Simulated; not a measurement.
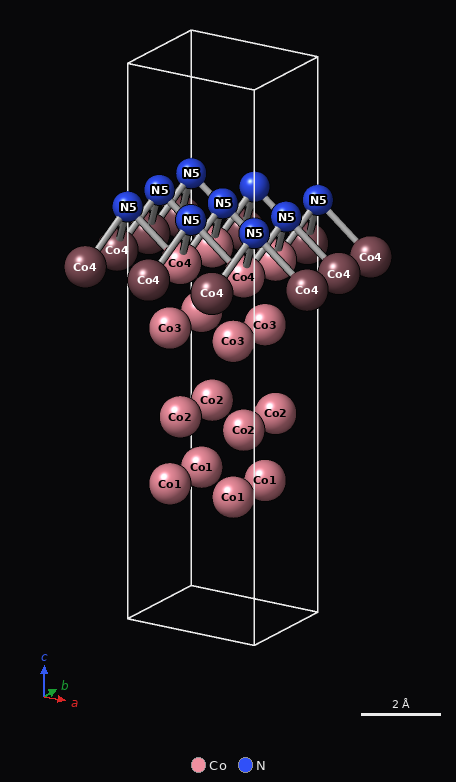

*The input geometry (ball-and-stick view of the 2 × 2 repeat of the cell, with the vacuum cut short, seen slightly off an axis; neighbours outside the cell are drawn fainter; atoms are numbered from 1 in the order of the input). An atom can appear more than once, as a periodic image.*

**Geometry relaxation of Co4N (part 1 of 3)**

- system: Co4N (slab, 5 atoms in the cell)
- method: DFT PBEsol, scalar-relativistic, plane waves, PAW, spin-polarised

The structure derives from a Materials Project entry. The input holds or restrains some coordinates. It belongs to a series of runs on one base structure; here: N put at a hollow Co-Co-Co site. Figures and captions count atoms from 1; the log counts them from 0 in places.

## What the program printed
```
Engine: dft, x86_64-unknown-linux-gnu
Pseudopotentials: kind: paw
Pseudopotential: Co, paw, valence charge 17, recommended cutoff 420 eV (normal), Co.paw
Pseudopotential: N, paw, valence charge 5, recommended cutoff 420 eV (normal), N.paw
Functional definition: PBEsol
  exchange = pbesol_x
  correlation = pbesol_c
Crystal: 5 atoms, lattice volume = 130.401 Å³
Basis set: ecut = 420 eV, 2465 PW (Γ), exchange–correlation on 36×36×360 points (8 copies of the dense FFT grid, shifted against one another)
Bands: 51, of which v1, the nominal top of the filled ones, is band 37 counted from 1 (36 counted from 0)
Symmetry: 6 space group operations
k-points: 19 of 144 (time reversal used)
Non-local potential: Co, projectors of the file, l = 0: 3, l = 1: 2, l = 2: 3, l = 3: 1
Non-local potential: N, projectors of the file, l = 0: 2, l = 1: 2, l = 2: 1
PAW form: soft (Blöchl's): semilocal exchange-correlation on the pseudo side does not see the compensation charge
PAW frozen core: Co, regenerated for the run's functional, and the local potential with it (the file was generated under x = pbe(κ = 0.804, μ = 0.2195149727645171), c = pbe(β = 0.06672455060314922))
PAW frozen core: N, regenerated for the run's functional, and the local potential with it (the file was generated under x = pbe(κ = 0.804, μ = 0.2195149727645171), c = pbe(β = 0.06672455060314922))
PAW one-centre angular grid: Co, 590 points (default); XC on 64 Gauss nodes
PAW one-centre angular grid: N, 110 points (default); XC on 64 Gauss nodes
Initial density: superposition of atomic densities (neutral atoms: chi_scale 0, normalization atom)
Starting moments: Σ|m| = 10.63 μB on 5 of 5 sites
Initial wavefunctions: pseudopotential atomic-orbital guess
Functional: x = pbesol(κ = 0.804, μ = 0.12345679012345678), c = pbesol(β = 0.046)
SCF iter   1: F=—  HF=-20743.290166 eV  |F-HF|=—  |Δ(HF+E_count)|=         —  Δρ=6.11e-2 (↑5.77e-2 ↓6.11e-2)  dr2=1.03e1  dr2_m=2.07e0  M=7.719 μB ∫|m|=7.952 μB  β_m=1.00  ethr=3.10e-3  p=-0.000 e·Å  D=-3.87e-6 V/Å  ΔV_dip=0.00 eV  dr2_dipole=6.32e-1  V_vac-E_F(+/−)=7.34/7.34 eV  ⟨swp⟩=12.5  Hψ=11333  notcnv=0  defer=57
Mixer restart at iter 1: flushing history
efield: sawtooth ramp at fractional position 0.9672 (placed from the atoms, in the widest stretch of the axis that holds none; the zero of the levels goes with the place), width 0.0400; the density the first Hamiltonian is built on has a dipole p = -0.000 e·Å; the dipole correction subtracts the counter field D = -3.87e-6 V/Å, which shifts the + side's vacuum level by +0.00 eV against the − side's; the planar-averaged density in the ramp window peaks in size at 1.1e-5 e/Å³
preconditioner: auto → LDOS  [metal: Δε(μ)=0.016 eV  Ē_g=9.457 eV  σ=0.100 eV  W_gap=0.09  n_scr=18 (ndim 8)  ℏωp=20.8 eV  f_vac=0.583  D(μ)=5.77/eV (n_scr^D=22)]
spin=Collinear: LDOS preconditioning applied to the charge; magnetization (m = ρ↑ − ρ↓) channel mixes plain (no charge-response kernel on spin).
SCF iter   2: F=—  HF=-20743.308107 eV  |F-HF|=—  |Δ(HF+E_count)|=   1.79e-2  Δρ=2.39e-2 (↑2.39e-2 ↓2.21e-2)  dr2=1.14e0  dr2_m=3.75e-1  M=6.999 μB ∫|m|=7.466 μB  β_m=0.36  ethr=3.10e-3  p=-0.004 e·Å  D=-5.91e-3 V/Å  ΔV_dip=0.15 eV  dr2_dipole=8.56e-4  V_vac-E_F(+/−)=6.89/6.75 eV  ⟨swp⟩=3.4  Hψ=4174  notcnv=0  defer=217
density mixer auto → msr1: a metal under ldos (density of states about μ 2.63 of a free-electron gas's, 18 screened modes)
SCF iter   3: F=—  HF=-20745.541719 eV  |F-HF|=—  |Δ(HF+E_count)|=    2.23e0  Δρ=1.21e-2 (↑1.21e-2 ↓1.10e-2)  dr2=2.18e-1  dr2_m=1.08e-1  M=6.654 μB ∫|m|=7.193 μB  β_m=0.48  ethr=1.56e-3  p=-0.023 e·Å  D=-3.16e-2 V/Å  ΔV_dip=0.79 eV  dr2_dipole=1.03e-2  V_vac-E_F(+/−)=6.87/6.08 eV  ⟨swp⟩=2.9  Hψ=3049  notcnv=0  defer=220
SCF iter   4: F=—  HF=-20747.385078 eV  |F-HF|=—  |Δ(HF+E_count)|=         —  Δρ=1.90e-2 (↑1.90e-2 ↓1.67e-2)  dr2=1.45e-1  dr2_m=3.70e-1  M=5.688 μB ∫|m|=6.761 μB  β_m=1.00  ethr=2.98e-4  p=-0.051 e·Å  D=-7.03e-2 V/Å  ΔV_dip=1.76 eV  dr2_dipole=5.57e-4  V_vac-E_F(+/−)=6.93/5.17 eV  ⟨swp⟩=2.8  Hψ=3363  notcnv=0  defer=220  κ⁻¹=3.0e-2(r=2)
SCF iter   5: F=—  HF=-20747.391913 eV  |F-HF|=—  |Δ(HF+E_count)|=   6.83e-3  Δρ=1.38e-2 (↑5.55e-3 ↓1.38e-2)  dr2=2.20e-1  dr2_m=9.32e-2  M=5.542 μB ∫|m|=6.297 μB  β_m=0.48  ethr=6.85e-5  p=-0.061 e·Å  D=-8.51e-2 V/Å  ΔV_dip=2.12 eV  dr2_dipole=4.70e-2  V_vac-E_F(+/−)=7.53/5.41 eV  ⟨swp⟩=3.0  Hψ=4365  notcnv=0  defer=235
SCF iter   6: F=—  HF=-20747.375165 eV  |F-HF|=—  |Δ(HF+E_count)|=   1.67e-2  Δρ=6.17e-3 (↑6.16e-3 ↓6.17e-3)  dr2=1.13e-2  dr2_m=4.13e-2  M=5.554 μB ∫|m|=6.213 μB  β_m=0.65  ethr=6.85e-5  p=-0.063 e·Å  D=-8.71e-2 V/Å  ΔV_dip=2.17 eV  dr2_dipole=1.49e-3  V_vac-E_F(+/−)=7.47/5.30 eV  ⟨swp⟩=2.4  Hψ=3764  notcnv=0  defer=240
SCF iter   7: F=—  HF=-20747.400032 eV  |F-HF|=—  |Δ(HF+E_count)|=   2.49e-2  Δρ=4.01e-3 (↑2.93e-3 ↓4.01e-3)  dr2=1.58e-2  dr2_m=9.59e-3  M=5.508 μB ∫|m|=6.174 μB  β_m=0.78  ethr=1.55e-5  p=-0.064 e·Å  D=-8.91e-2 V/Å  ΔV_dip=2.22 eV  dr2_dipole=8.90e-4  V_vac-E_F(+/−)=7.49/5.26 eV  ⟨swp⟩=2.8  Hψ=3991  notcnv=0  defer=242
SCF iter   8: F=—  HF=-20747.406902 eV  |F-HF|=—  |Δ(HF+E_count)|=   6.87e-3  Δρ=1.69e-3 (↑1.69e-3 ↓1.27e-3)  dr2=8.69e-3  dr2_m=4.40e-4  M=5.469 μB ∫|m|=6.149 μB  β_m=0.66  ethr=1.55e-5  p=-0.068 e·Å  D=-9.45e-2 V/Å  ΔV_dip=2.36 eV  dr2_dipole=4.57e-4  V_vac-E_F(+/−)=7.53/5.17 eV  ⟨swp⟩=2.7  Hψ=3749  notcnv=0  defer=241
SCF iter   9: F=—  HF=-20747.404813 eV  |F-HF|=—  |Δ(HF+E_count)|=   2.09e-3  Δρ=4.84e-4 (↑4.80e-4 ↓4.84e-4)  dr2=4.97e-4  dr2_m=1.61e-4  M=5.468 μB ∫|m|=6.145 μB  β_m=0.67  ethr=1.19e-5  p=-0.068 e·Å  D=-9.38e-2 V/Å  ΔV_dip=2.34 eV  dr2_dipole=4.62e-6  V_vac-E_F(+/−)=7.50/5.15 eV  ⟨swp⟩=2.4  Hψ=3160  notcnv=0  defer=241
SCF iter  10: F=—  HF=-20747.404724 eV  |F-HF|=—  |Δ(HF+E_count)|=   8.84e-5  Δρ=3.04e-4 (↑3.00e-4 ↓3.04e-4)  dr2=2.10e-4  dr2_m=4.85e-5  M=5.469 μB ∫|m|=6.145 μB  β_m=0.66  ethr=6.80e-7  p=-0.067 e·Å  D=-9.34e-2 V/Å  ΔV_dip=2.33 eV  dr2_dipole=1.10e-5  V_vac-E_F(+/−)=7.48/5.15 eV  ⟨swp⟩=2.9  Hψ=3628  notcnv=0  defer=241
SCF iter  11: F=—  HF=-20747.404695 eV  |F-HF|=—  |Δ(HF+E_count)|=   2.92e-5  Δρ=1.36e-4 (↑7.05e-5 ↓1.36e-4)  dr2=3.88e-5  dr2_m=8.44e-6  M=5.469 μB ∫|m|=6.143 μB  β_m=0.57  ethr=2.88e-7  p=-0.067 e·Å  D=-9.34e-2 V/Å  ΔV_dip=2.33 eV  dr2_dipole=7.49e-7  V_vac-E_F(+/−)=7.48/5.15 eV  ⟨swp⟩=2.2  Hψ=2810  notcnv=0  defer=241
SCF iter  12: F=—  HF=-20747.404696 eV  |F-HF|=—  |Δ(HF+E_count)|=   8.27e-7  Δρ=5.67e-5 (↑5.67e-5 ↓3.21e-5)  dr2=2.90e-6  dr2_m=1.58e-6  M=5.468 μB ∫|m|=6.143 μB  β_m=0.55  ethr=5.31e-8  p=-0.067 e·Å  D=-9.35e-2 V/Å  ΔV_dip=2.33 eV  dr2_dipole=1.37e-7  V_vac-E_F(+/−)=7.48/5.15 eV  ⟨swp⟩=2.5  Hψ=2998  notcnv=0  defer=241
SCF iter  13: F=-20747.404692 eV  HF=-20747.404697 eV  |F-HF|=4.78e-6  |Δ(HF+E_count)|=   9.69e-7  Δρ=3.99e-5 (↑2.04e-5 ↓3.99e-5)  dr2=4.93e-6  dr2_m=2.04e-7  M=5.468 μB ∫|m|=6.142 μB  ethr=3.97e-9  p=-0.067 e·Å  D=-9.36e-2 V/Å  ΔV_dip=2.34 eV  dr2_dipole=4.70e-7  V_vac-E_F(+/−)=7.48/5.15 eV  ⟨swp⟩=22.0  Hψ=20787  notcnv=0
SCF 1 converged in 13 iterations: F = -20747.404692 eV  dr2 = 4.93e-6
  greatest PAW one-centre occupation: 1.002 electrons in one spin orbital (limit 2), on the Co atom at site 0 (counted from 0), in its partial waves of l = 1
relax step   1: F+E_penalty+E_count = -20747.40469210 eV  Δ(F+E_penalty+E_count) = +0.000e0 eV  max|allowed force component| = 4.555e0 eV/Å  Δτ_max = 0.0000 Å  (13 SCF iters, dr2 threshold 2.25e-5 eV, accepted)
Initial density: handed on by an earlier stage of this run
Starting moments: Σ|m| = 10.63 μB on 5 of 5 sites; this step starts from the density that it was given
Initial wavefunctions: those handed on with the density
iter 1 solved again at ethr=1.57e-4 eV; its pass at ethr=3.10e-3 eV (dr2=1.15e-1 eV) is discarded
SCF iter   1: F=—  HF=-20747.681503 eV  |F-HF|=—  |Δ(HF+E_count)|=         —  Δρ=1.08e-2 (↑1.08e-2 ↓8.10e-3)  dr2=1.08e-1  dr2_m=8.60e-2  M=5.395 μB ∫|m|=6.072 μB  β_m=1.00  ethr=1.57e-4  p=-0.067 e·Å  D=-9.36e-2 V/Å  ΔV_dip=2.34 eV  dr2_dipole=4.59e-3  V_vac-E_F(+/−)=7.46/5.13 eV  ⟨swp⟩=2.1  Hψ=6275  notcnv=0  defer=250
efield: sawtooth ramp at fractional position 0.9672 (handed on by an earlier solve), width 0.0400; the density the first Hamiltonian is built on has a dipole p = -0.067 e·Å; the dipole correction subtracts the counter field D = -9.36e-2 V/Å, which shifts the + side's vacuum level by +2.34 eV against the − side's; the planar-averaged density in the ramp window peaks in size at 8.2e-6 e/Å³
preconditioner: auto → LDOS  [metal: Δε(μ)=0.022 eV  Ē_g=9.223 eV  σ=0.100 eV  W_gap=0.12  n_scr=18 (ndim 8)  ℏωp=20.8 eV  f_vac=0.594  D(μ)=4.33/eV (n_scr^D=18)]
spin=Collinear: LDOS preconditioning applied to the charge; magnetization (m = ρ↑ − ρ↓) channel mixes plain (no charge-response kernel on spin).
SCF iter   2: F=—  HF=-20747.741674 eV  |F-HF|=—  |Δ(HF+E_count)|=   6.02e-2  Δρ=3.47e-3 (↑3.47e-3 ↓2.14e-3)  dr2=2.56e-2  dr2_m=2.61e-3  M=5.398 μB ∫|m|=6.045 μB  β_m=0.34  ethr=1.48e-4  p=-0.068 e·Å  D=-9.40e-2 V/Å  ΔV_dip=2.34 eV  dr2_dipole=9.41e-4  V_vac-E_F(+/−)=7.48/5.13 eV  ⟨swp⟩=2.1  Hψ=2986  notcnv=0  defer=250
density mixer auto → msr1: a metal under ldos (density of states about μ 2.73 of a free-electron gas's, 18 screened modes)
SCF iter   3: F=—  HF=-20747.751716 eV  |F-HF|=—  |Δ(HF+E_count)|=   1.00e-2  Δρ=1.56e-3 (↑1.39e-3 ↓1.56e-3)  dr2=3.47e-3  dr2_m=1.43e-3  M=5.397 μB ∫|m|=6.037 μB  β_m=0.62  ethr=3.51e-5  p=-0.069 e·Å  D=-9.61e-2 V/Å  ΔV_dip=2.40 eV  dr2_dipole=5.28e-4  V_vac-E_F(+/−)=7.53/5.14 eV  ⟨swp⟩=2.0  Hψ=2895  notcnv=0  defer=250
SCF iter   4: F=—  HF=-20747.758361 eV  |F-HF|=—  |Δ(HF+E_count)|=   6.64e-3  Δρ=6.95e-4 (↑6.95e-4 ↓3.56e-4)  dr2=5.38e-4  dr2_m=1.42e-4  M=5.398 μB ∫|m|=6.040 μB  β_m=0.67  ethr=4.76e-6  p=-0.072 e·Å  D=-9.93e-2 V/Å  ΔV_dip=2.48 eV  dr2_dipole=9.88e-6  V_vac-E_F(+/−)=7.62/5.14 eV  ⟨swp⟩=2.4  Hψ=3552  notcnv=0  defer=250
SCF iter   5: F=—  HF=-20747.758476 eV  |F-HF|=—  |Δ(HF+E_count)|=   1.16e-4  Δρ=5.07e-4 (↑3.83e-4 ↓5.07e-4)  dr2=5.31e-4  dr2_m=4.48e-5  M=5.398 μB ∫|m|=6.040 μB  β_m=0.58  ethr=7.36e-7  p=-0.072 e·Å  D=-1.00e-1 V/Å  ΔV_dip=2.50 eV  dr2_dipole=1.17e-5  V_vac-E_F(+/−)=7.64/5.14 eV  ⟨swp⟩=2.9  Hψ=3856  notcnv=0  defer=250
SCF iter   6: F=—  HF=-20747.758328 eV  |F-HF|=—  |Δ(HF+E_count)|=   1.49e-4  Δρ=1.34e-4 (↑8.28e-5 ↓1.34e-4)  dr2=2.23e-5  dr2_m=1.17e-5  M=5.398 μB ∫|m|=6.039 μB  β_m=0.68  ethr=7.28e-7  p=-0.072 e·Å  D=-1.00e-1 V/Å  ΔV_dip=2.50 eV  dr2_dipole=5.09e-6  V_vac-E_F(+/−)=7.64/5.14 eV  ⟨swp⟩=2.3  Hψ=2886  notcnv=0  defer=250
SCF iter   7: F=—  HF=-20747.758334 eV  |F-HF|=—  |Δ(HF+E_count)|=   6.69e-6  Δρ=1.29e-4 (↑1.08e-4 ↓1.29e-4)  dr2=5.90e-5  dr2_m=5.46e-7  M=5.398 μB ∫|m|=6.039 μB  β_m=0.64  ethr=3.06e-8  p=-0.072 e·Å  D=-1.00e-1 V/Å  ΔV_dip=2.50 eV  dr2_dipole=1.84e-7  V_vac-E_F(+/−)=7.64/5.14 eV  ⟨swp⟩=21.7  Hψ=20889  notcnv=0
SCF iter   8: F=-20747.758331 eV  HF=-20747.758333 eV  |F-HF|=2.14e-6  |Δ(HF+E_count)|=   1.53e-6  Δρ=2.34e-5 (↑2.19e-5 ↓2.34e-5)  dr2=3.21e-6  dr2_m=4.63e-8  M=5.398 μB ∫|m|=6.039 μB  ethr=3.06e-8  p=-0.072 e·Å  D=-1.00e-1 V/Å  ΔV_dip=2.50 eV  dr2_dipole=2.35e-10  V_vac-E_F(+/−)=7.64/5.14 eV  ⟨swp⟩=17.2  Hψ=17257  notcnv=0
SCF 2 converged in 8 iterations: F = -20747.758331 eV  dr2 = 3.21e-6
[... from here on the iterations of each SCF are left out, up to the last one ...]
  Residual-converged pass: ⟨swp⟩=1.0  Hψ=2090  notcnv=0  max |occ|·‖R‖ = 7.0e-9 eV (tolerance 1.0e-8 eV)  dr2=3.21e-6  dr2_m=4.63e-8  dr2_onsite=3.66e-7  max |Δocc| = 1.0e-10
relax step   2: F+E_penalty+E_count = -20747.75833077 eV  Δ(F+E_penalty+E_count) = -3.536e-1 eV  max|allowed force component| = 3.407e0 eV/Å  Δτ_max = 0.0607 Å  (8 SCF iters, dr2 threshold 1.00e-4 eV, accepted)
efield: sawtooth ramp at fractional position 0.9672 (handed on by an earlier solve), width 0.0400; the density the first Hamiltonian is built on has a dipole p = -0.072 e·Å; the dipole correction subtracts the counter field D = -1.00e-1 V/Å, which shifts the + side's vacuum level by +2.50 eV against the − side's; the planar-averaged density in the ramp window peaks in size at 8.0e-6 e/Å³
preconditioner: auto → LDOS  [metal: Δε(μ)=0.001 eV  Ē_g=9.496 eV  σ=0.100 eV  W_gap=0.01  n_scr=18 (ndim 8)  ℏωp=20.8 eV  f_vac=0.599  D(μ)=6.01/eV (n_scr^D=22)]
spin=Collinear: LDOS preconditioning applied to the charge; magnetization (m = ρ↑ − ρ↓) channel mixes plain (no charge-response kernel on spin).
density mixer auto → msr1: a metal under ldos (density of states about μ 2.87 of a free-electron gas's, 18 screened modes)
SCF 3 converged in 9 iterations: F = -20748.084999 eV  dr2 = 2.45e-5
```

Run time: the PBEsol relaxation behind this (5 atoms in its input) needed 56 s of wall time on 2 threads of Intel Xeon 6975P-C (Granite Rapids), with a peak memory of 0.59 GiB. Launch command: `dft run input.yaml --threads 2 --pin off --max-ram 5120MiB --backend cpu --events-out ev --progress --plain --runs-dir out`. The host was shared with other jobs. The program was a development build.
